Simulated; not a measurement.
A series of calculations on MnB$_{2}$

## 1. Relaxation

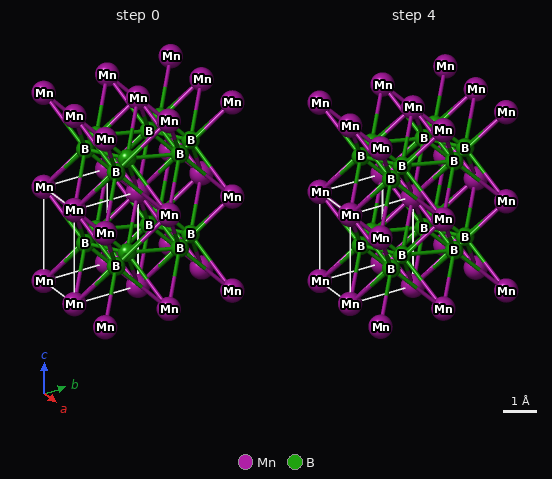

The structure of crystalline MnB2 (set up in P6/mmm) (coarse preliminary run) before (left) and after (right) a relaxation, at one scale.

The picture is a ball-and-stick view of the cell of the calculation, repeated 2 × 2 × 2 with one cell outlined, seen slightly off an axis.

All numbers below come from DFT PBEsol, scalar-relativistic, plane waves, PAW. Set-up: plane-wave cutoff 420 eV; k-point mesh 9 × 9 × 6; occupations gaussian; smearing width 0.1 eV; collinear spin; cell and atoms relaxed; force threshold 0.05 eV/Å; at most 80 steps.

Q: Summarise the run.

A: Over 3 accepted moves (4 points after the start) the energy falls by 0.114 eV per cell of the calculation. All forces vanish by symmetry, so only the cell relaxes. Pressure: −16.59 GPa at the start and −0.25 GPa at the end. At 1 point the geometry stayed and the basis and grid were re-selected for the new cell (energy shift of 1.7 meV per cell of the calculation at most each time). The atoms keep their places relative to the cell (all moves are under 0.005 Å). The drawn cell changes as follows: a = b 3.005 → 2.972 Å (−1.1 %), c 3.038 → 2.880 Å (−5.2 %); the volume changes by −7.3 %. Among the contacts that change: B–Mn 2.306 → 2.240 Å, B–B 1.735 → 1.716 Å. The space group stays P6/mmm (No. 191). The run took of the order of 9 core-seconds on a shared host.

## 2. A change

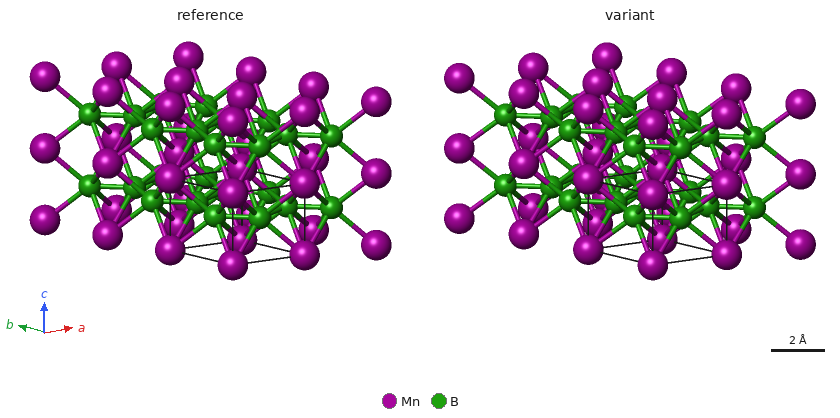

Left: crystalline MnB2 (set up in P6/mmm). Right: the same structure after one change, at the same scale. A ball-and-stick model of the cell of the calculation, repeated 2 × 3 × 2 with one cell outlined, seen from a free direction.

Theory: DFT PBEsol, scalar-relativistic, plane waves, PAW. Settings: plane-wave cutoff 420 eV; k-point mesh 18 × 18 × 14; occupations gaussian; smearing width 0.1 eV; collinear spin.

What was changed?

Biaxial strain in the a–b plane, +3.0 %, is applied. The c axis and the atoms are relaxed.

What does the change do?

The drawn cell changes as follows: a = b 2.970 → 3.059 Å (+3.0 %), c 2.878 → 2.821 Å (−2.0 %); the volume changes by +4.0 %. No atom moves by more than 0.005 Å relative to the cell. Near-neighbour distances before and after: B–B 1.715 → 1.766 Å, B–Mn 2.238 → 2.260 Å. The space group stays P6/mmm (No. 191). The energy rises by 28.4 meV per atom. Pressure: 0.0 GPa before, −13.1 GPa after. The principal stresses (compression positive) are 0.0 GPa along c and −19.6 GPa across it. The absolute magnetisation per cell goes from 1.80 to 1.81 μB (net moment 1.73 and 1.72 μB).

## 3. Series

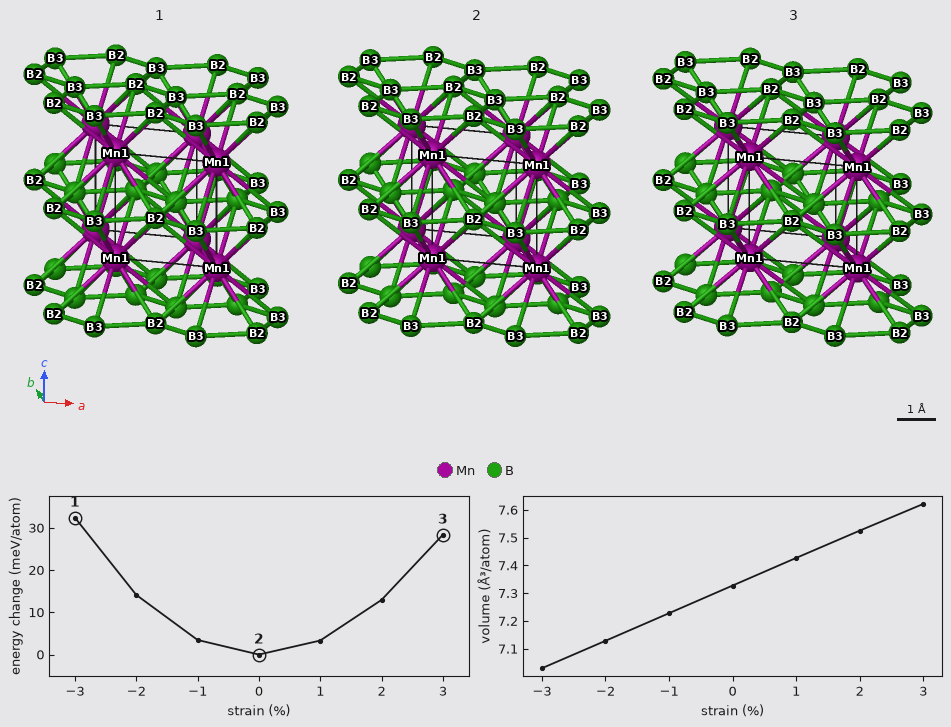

Members of a series of calculations on a crystal of MnB2 (set up in P6/mmm), marked on the first curve. A ball-and-stick model of the cell of the calculation, seen slightly off an axis.

Computed with DFT PBEsol, scalar-relativistic, plane waves, PAW. Set-up: plane-wave cutoff 420 eV; k-point mesh 18 × 18 × 14; occupations gaussian; smearing width 0.1 eV; collinear spin.

Describe the series.

Answer. Biaxial strain in the a–b plane, c and atoms relaxed. 1 (strain −3.0 %): energy change 32.4 meV/atom, volume 7.03 Å³ per atom. 2 (strain 0.0 %): energy change 0.0 meV/atom, volume 7.33 Å³ per atom. 3 (strain 3.0 %): energy change 28.4 meV/atom, volume 7.62 Å³ per atom. The rest compares 1 with 3. The volume changes by +8.4 %, with a = b 2.881 → 3.059 Å (+6.2 %), c 2.934 → 2.821 Å (−3.9 %). Some distances before and after: B–B 1.663 → 1.766 Å, B–Mn 2.218 → 2.260 Å.
